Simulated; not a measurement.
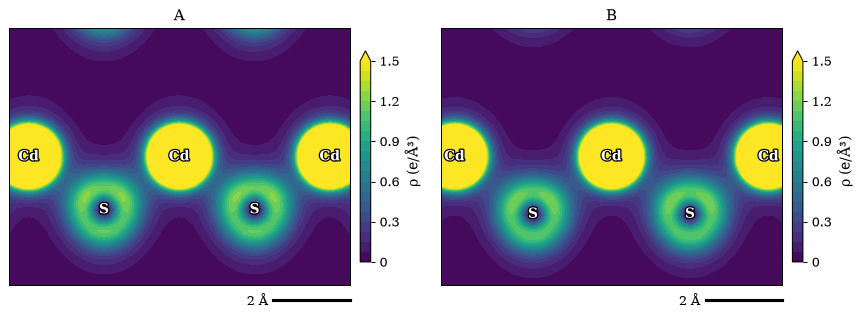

CdS. The valence pseudo-density of two cells that differ in size and shape, on the (101̄) plane of each (indices in the axes of the calculation cell), at one length scale and on one colour scale: B has 25.6 Å³ an atom and A 21.8.

Method: DFT r2SCAN, scalar-relativistic, plane waves, PAW.

In a PAW calculation such maps are meaningful between the atoms, not at the nuclei.

The larger cell:

```xyz
2
Lattice="0.0000 3.0264 2.7936 3.0264 0.0000 2.7936 3.0264 3.0264 0.0000" Properties=species:S:1:pos:R:3 pbc="T T T"
Cd    0.0000    0.0000    0.0000
S     4.5396    4.5396    4.1904
```

The smaller cell: a = 3.951 Å, b = 3.951 Å, c = 3.951 Å, α = 60.00°, β = 60.00°, γ = 60.00°.

**What does the compression do to the bonding and the properties?**

From the larger cell to the smaller, the shortest Cd–S contact goes from 2.56 to 2.42 Å, and the density at its midpoint from 0.4 to 0.51 e/Å³; the pressure goes from −0.7 to 13 GPa; the Kohn–Sham gap goes from 1.4 eV to 1.9 eV.

Time and hardware: of two timed runs behind this (r2SCAN single point; inputs of 2 atoms), the shorter took 6 s of wall time and the longer 14 s, on one thread of Arm Neoverse V1. The hosts were shared with other jobs. The program was a development build.
